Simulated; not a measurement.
A point defect in GaAs. A set of calculations on one system.

Supercell: a = 9.55 Å, b = 9.55 Å, c = 13.67 Å, α = 109.40°, β = 109.40°, γ = 92.81°.

Level of theory: DFT PBE, scalar-relativistic, plane waves, PAW.

Core electrons are frozen (PAW), so the maps are meaningful between the atoms, not at the nuclei.

### 1. The defect

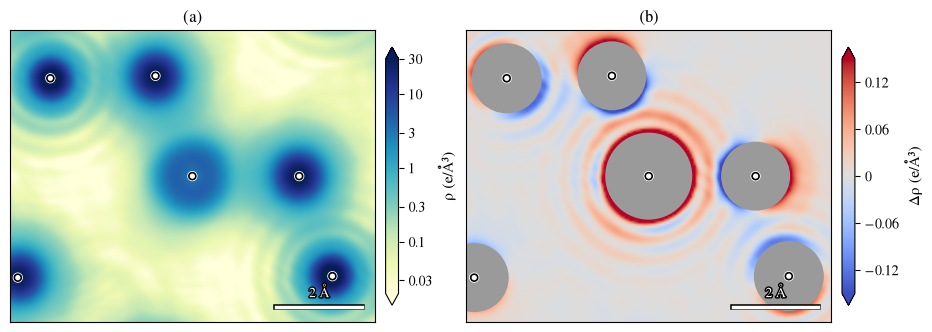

A point defect in GaAs, in a 48-site supercell (relaxed): (a) valence pseudo-density and (b) its difference from the perfect crystal, on a plane through the defect site (centre) and two of its neighbours; periodic copies of the defect may show near the edges. Circles mark nuclei; grey discs cover the cores in (b).

Host space group P6_3mc; k mesh 2×2×2, Gaussian smearing of 0.05 eV; spin-polarised. The host cell comes from a database of computed structures, not from a measurement. The defect started at one place with small seeded moments; other sites and spin states weren't tried.

Q: Which defect is it: a gallium vacancy, Ta on a gallium site or interstitial H?

A: Ta on a gallium site: the site holds an atom whose density differs from that of its host twins. Counted by group (filled d shells left out), the cell holds 2 valence electrons more than the perfect one.

### 2. Spin

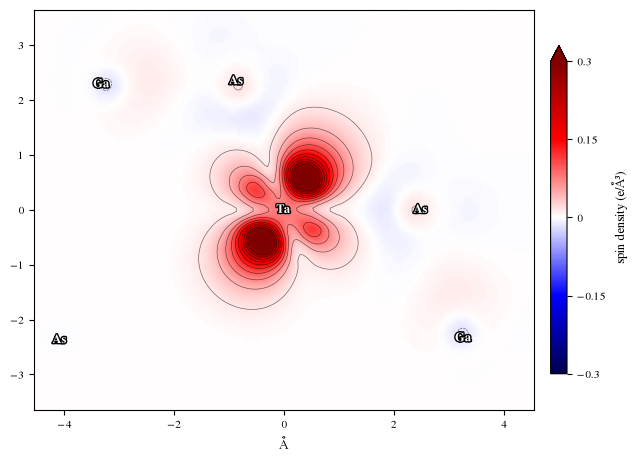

*Ta on a gallium site in GaAs (48-site supercell, relaxed). Spin density (up less down): a map on a plane through the defect site (centre) and two of its neighbours; periodic copies of the defect may show near the edges.*

Q: What does the spin density show?

A: The supercell carries 1.8 μB, not a whole number, so levels are partly filled under the smearing. The unpaired spin is localised: about 80 % of it stands above the even share that like atoms far from the site hold, and about 75 % lies on the five atoms within 2.6 Å of the site, out of 48. The largest shares are on the Ta atom at the site (55 %). Shares are sums over atomic cells sized by the Bader volumes, so neighbours' cells catch the tails of the central atom's orbitals, and their own moments can be near zero or opposite. The cell has no gap at its Fermi level, so the moment rests on partly filled levels; PBE's spreading of carriers and the small cell can cause this, and an isolated defect may keep a whole moment.

### 3. States near the Fermi level

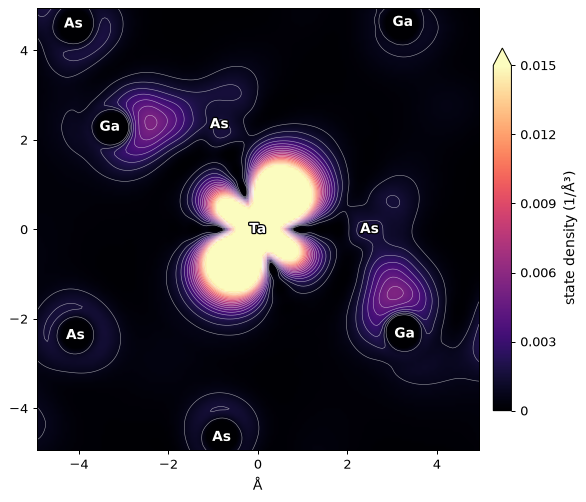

Ta on a gallium site in GaAs (48-site supercell, relaxed). Density of the Kohn–Sham states between −0.25 and +0.25 eV from the Fermi level, scaled to one electron: a map on a plane through the defect site (centre) and two of its neighbours; periodic copies of the defect may show near the edges.

Q: Describe this state.

A: The summed density of these states is localised: about 60 % of it stands above the even share that like atoms far from the site hold, and about 55 % lies on the five atoms within 2.6 Å of the site, out of 48. The largest shares are on the Ta atom at the site (35 %).
- Shares are sums over atomic cells sized by the Bader volumes.
- Projected on a minimal set of atomic orbitals, a measure other than the cells, its character is Ta 5d (50 %), Ga 4s (15 %) and Ga 4p (15 %).
- The window holds 2.5 one-electron states a cell.
- The perfect supercell's gap on this k mesh is 0.5 eV (semilocal functionals narrow gaps, and a coarse mesh can miss the band edges).

### 4. Changing the charge

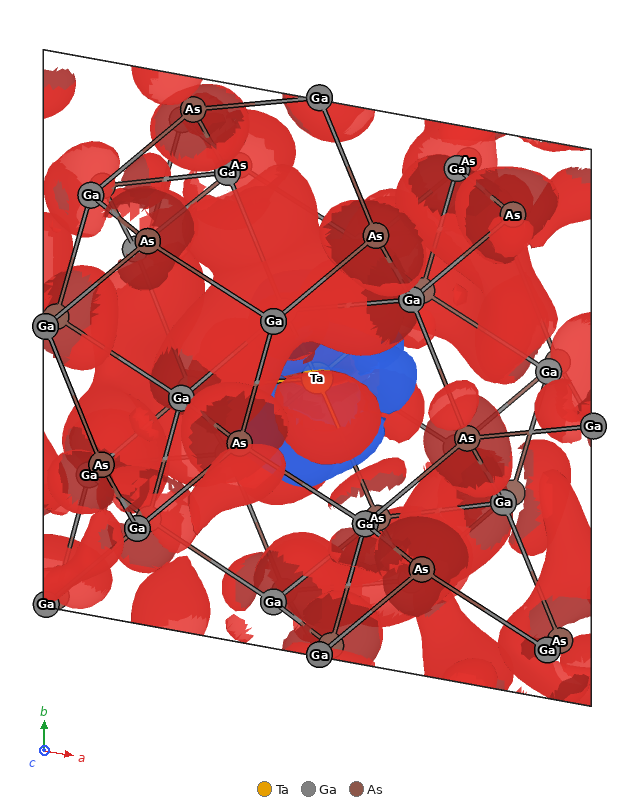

Ta on a gallium site in GaAs (48-site supercell, charge +1 at the neutral defect's positions). Change of density from the neutral defect, for each electron removed, positive where density is lost: red surfaces at +0.002 and blue ones at −0.002 1/Å³, in the supercell (defect at the centre) seen along the c axis (the regions close to the nuclei are left out). Cores are masked to 1.0 Å (Ta), 0.8 Å (Ga) and 0.8 Å (As).

Host space group P6_3mc; k mesh 2×2×2, Gaussian smearing of 0.05 eV; spin-polarised; the charge is compensated by a uniform background, with no correction for the cell's size. The host cell comes from a database of computed structures, not from a measurement. The defect started at one place with small seeded moments; other sites and spin states weren't tried.

Q: Where does the charge come from or go?

A: The map is the change of the whole density, so it holds the host's screening as well as the carrier: about 10 % of it stands above the even share that like atoms far from the site hold, and about 20 % lies on the five atoms within 2.6 Å of the site, out of 48. The largest shares are on the Ta atom at the site (10 %).
Shares are sums over atomic cells sized by the Bader volumes.
The moment goes from 1.8 to 1.0 μB; a value that isn't whole means levels partly filled under the smearing.
The neutral cell has no gap at its Fermi level: its highest electrons sit in a partly filled band, so moments needn't be whole; PBE's narrow gaps, its spreading of carriers and the small cell can add to this.

Run times: 9.3 min (neutral defect), 52 s (perfect supercell), 13 min (state densities) and 9.6 min (charged defect), on 8 threads of Arm Neoverse N1, on a shared host.
